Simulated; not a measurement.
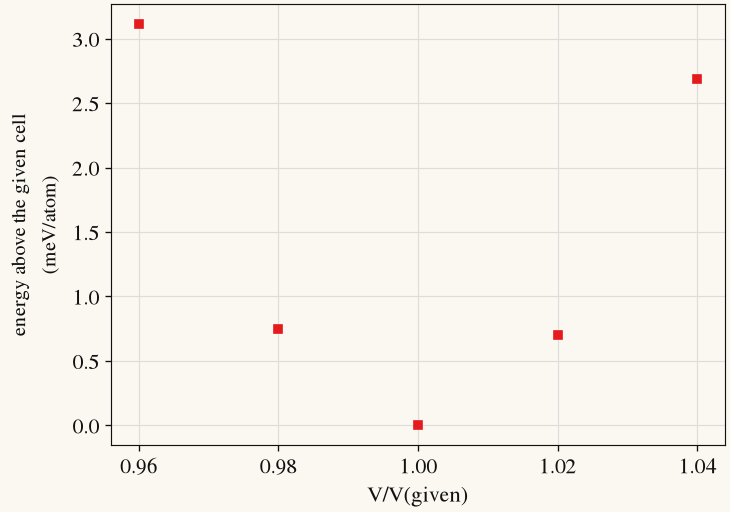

The plot gives the computed energy above the given cell against V/V(given).

How it was computed, with an electronic-structure code: plane-wave density functional theory, PAW datasets, Gaussian smearing 0.05 eV: equation of state, the given zero-pressure cell scaled in volume with shape and atoms relaxed. Level: RPBE, no spin polarisation. The state reached is without moments.

**For which of these solids was it computed?**
A. SrC₂, C2/c (No. 15), 20.4 Å³/atom
B. Cu₃N, Pm-3m (No. 221), 14.5 Å³/atom
C. K₂S, Fm-3m (No. 225), 36.9 Å³/atom

C, K₂S: energy above the given cell from 0.00 meV/atom to 3.11 meV/atom. The others give: Cu₃N, energy above the given cell from 0.00 meV/atom to 8.18 meV/atom; SrC₂, energy above the given cell from 0.00 meV/atom to 4.88 meV/atom.

For Cu₃N, limits of the calculation: a gap on the mesh alone may be smaller or close between its points.

Cost: 15 of the runs behind this (inputs of 3 to 6 atoms) needed 0.63 to 20 s of wall time each (median 1.3 s), on 4 threads of Arm Neoverse V1 or Arm Neoverse V2. The hosts were shared with other jobs. The program was a development build.
